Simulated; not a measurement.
Consider Co.

```
CELL_PARAMETERS angstrom
0.00000 0.00000 2.80464
-2.80464 2.80464 0.00000
-2.80464 -2.80464 0.00000
ATOMIC_POSITIONS crystal
Co 0.00000 0.00000 0.00000
Co 0.50000 0.50000 0.00000
Co 0.00000 0.50000 0.50000
Co 0.50000 0.00000 0.50000
```

Space group Im-3m (the run itself found Cmmm); a cell that goes back to a database of computed crystals (as listed there, or changed since), not necessarily the ambient phase; spin-polarised.

Level of theory: DFT, PBE, PAW with the program's default frozen-core files, scalar-relativistic.

What can the converged valence pseudo-density, electron localisation function and spin density tell about the bonding?

Answer. Co–Co (2.43 Å): ρ at the midpoint is about 0.36 e/Å³; the ELF is about 0.25 at the midpoint; no localised pair shows between them.
The largest spin moments sit on Co: +1.5 μB (×2) and −1.5 μB (×2) in one cell of 4 atoms: antiferromagnetic in this solution, which needn't be the ground state, with some nearest magnetic neighbours parallel and some opposed. The cell of the calculation (2 atoms) carries 0.0 μB of net spin moment.

Does the calculation make it a metal, or give it a gap?

Answer. It is gapless in this calculation (a metal or semimetal).

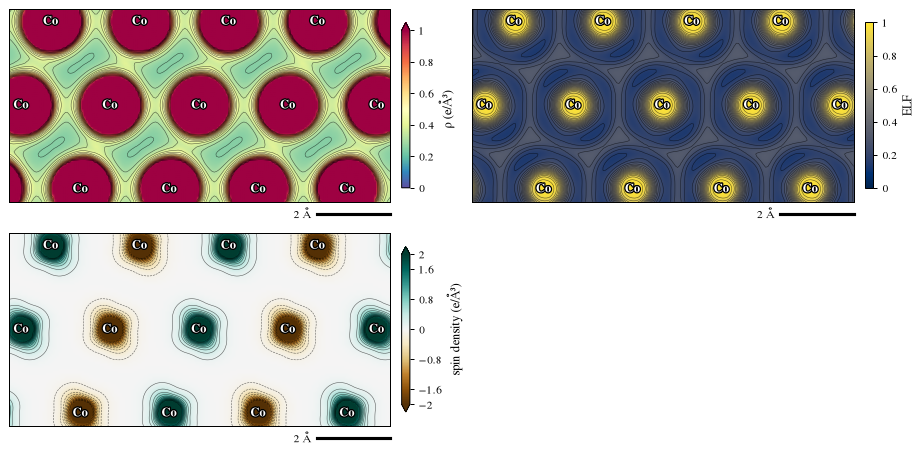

Computed valence pseudo-density, electron localisation function and spin density on the (111) plane of the cell of the magnetic structure, in this order. 

Run time: the run behind this (2 atoms in its input) took 52 s of wall time on one thread of Intel Xeon Platinum 8259CL (Skylake/Cascade Lake), with a peak memory of 0.55 GiB. The command was `dft run input.yaml --threads 1 --pin off --max-ram 3072MiB --backend cpu --events-out ev --progress --plain --runs-dir out`. The host was shared with other jobs. The program was a development build.
